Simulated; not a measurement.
System: VInO₄, space group P2/c (No. 13).

The given structure:
```yaml
crystal:
  lattice:
    - [4.73368, 0.00000, 0.02232]
    - [0.00000, 5.63226, 0.00000]
    - [-0.20234, 0.00000, 4.92701]
  atoms:
    - { symbol: V, position: [0.00000, 0.82025, 0.25000] }
    - { symbol: V, position: [0.00000, 0.17975, 0.75000] }
    - { symbol: In, position: [0.50000, 0.29997, 0.25000] }
    - { symbol: In, position: [0.50000, 0.70003, 0.75000] }
    - { symbol: O, position: [0.20909, 0.09574, 0.45396] }
    - { symbol: O, position: [0.79091, 0.09574, 0.04604] }
    - { symbol: O, position: [0.79091, 0.90426, 0.54604] }
    - { symbol: O, position: [0.20909, 0.90426, 0.95396] }
    - { symbol: O, position: [0.24916, 0.62375, 0.38764] }
    - { symbol: O, position: [0.75084, 0.62375, 0.11236] }
    - { symbol: O, position: [0.75084, 0.37625, 0.61236] }
    - { symbol: O, position: [0.24916, 0.37625, 0.88764] }
```

Computed with an electronic-structure code: perturbation theory at the zone centre of a relaxed insulator, optical modes (intensities summed over a level), dielectric tensors and Born charges, a negative frequency is imaginary, spin-unpolarised plane waves. Level: PBEsol.

- periodic directions: 3
- potentials: PAW
- wave cutoff: 420 eV
- k mesh: 4×4×4

Predict the infrared spectrum of the zone-centre phonons.

The strongest infrared line is at 658.1 cm⁻¹, followed by 498.6 (80 % of it), 514.7 (39 % of it) and 302.6 (28 % of it).

```
frequency (cm⁻¹)  infrared ((debye/Å)²/amu)
            88.4                       17.4
            97.7                          0
           120.9                          0
           136.1                          0
           167.1                       12.4
           179.7                          0
           196.3                       14.4
           204.2                          0
           238.6                          0
           269.1                       13.8
           287.2                          0
           290.9                          0
           291.3                       1.43
           302.6                       27.8
           334.9                          0
           354.3                       13.3
           364.9                       5.62
           365.2                          0
           409.3                          0
           412.9                          0
           435.2                         19
           469.7                       26.2
           479.3                          0
           498.6                       80.4
           507.5                          0
           514.7                       38.6
           575.1                       22.8
           643.6                          0
           658.1                        100
           680.9                          0
           702.3                          0
           737.7                       13.3
           805.1                          0
```

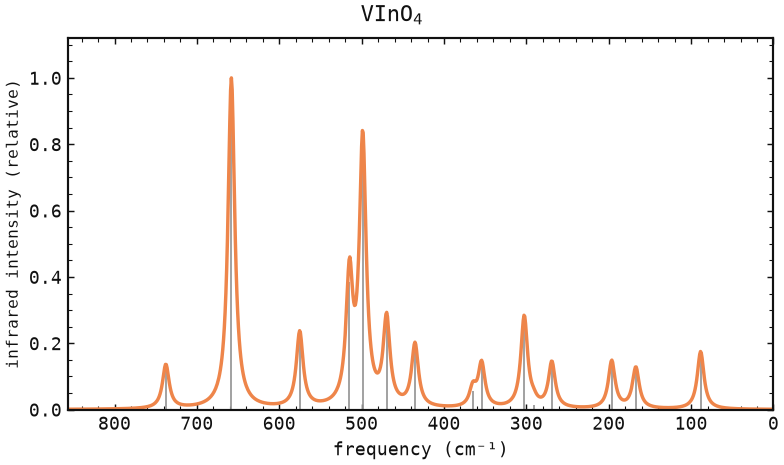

Lines are broadened by Lorentzians of 9.8 cm⁻¹ full width; the spectrum is scaled to its strongest line. These are zero-field (TO) frequencies; inactive modes don't show.

Caveats: response not fully shown to be converged on the k mesh.

Time and hardware: the PBEsol phonon run behind this took 98 s of wall time on 4 threads of Intel Xeon 6975P-C (Granite Rapids), with a peak memory of 1.9 GiB. Command: `dft run input.yaml --threads 4 --pin off --max-ram 7372MiB --backend cpu --events-out ev --progress --plain --runs-dir out`. The host was shared, so the time is rough. The program was a development build.
